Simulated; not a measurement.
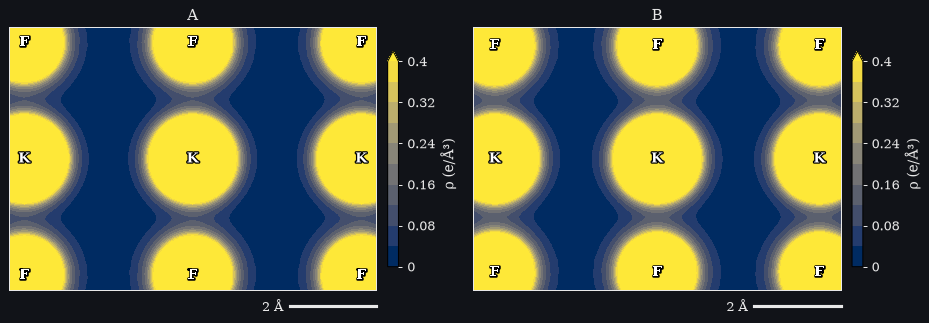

KF. The valence pseudo-density of two cells that differ in size and shape, on the (011̄) plane of each (indices in the axes of the calculation cell), at one length scale and on one colour scale; one has 18.2 and the other 20.1 Å³ an atom.

Space group I4/mmm.

Method: DFT r2SCAN, scalar-relativistic, plane waves, PAW.

The density is the valence pseudo-density of a PAW calculation; it isn't the true density close to the nuclei.

The larger cell:

```yaml
crystal:
  lattice:
    - [0.00000, 2.67350, 2.80717]
    - [2.67350, 0.00000, 2.80717]
    - [2.67350, 2.67350, 0.00000]
  atoms:
    - { symbol: K, position: [0.00000, 0.00000, 0.00000] }
    - { symbol: F, position: [0.50000, 0.50000, 0.50000] }
```

The smaller cell: a = 3.734 Å, b = 3.734 Å, c = 3.686 Å, α = 60.42°, β = 60.42°, γ = 59.16°.

Which is the denser cell? Describe the effect of the change.

Panel B is the smaller cell, by 9 % in volume. From the larger cell to the smaller, the shortest K–F contact goes from 2.67 to 2.61 Å, and the density at its midpoint from 0.12 to 0.14 e/Å³; the pressure goes from −1.8 to 1.4 GPa; the Kohn–Sham gap goes from 6.5 eV to 7.1 eV.

Of two timed runs behind this (r2SCAN single point; inputs of 2 atoms), the shorter took 5.1 s of wall time and the longer 5.5 s, on one thread of Arm Neoverse V1. Launch command: `dft run input.yaml --threads 1 --pin off --max-ram 2560MiB --backend cpu --events-out ev --progress --plain --runs-dir out`. The hosts were shared with other jobs. The program was a development build.
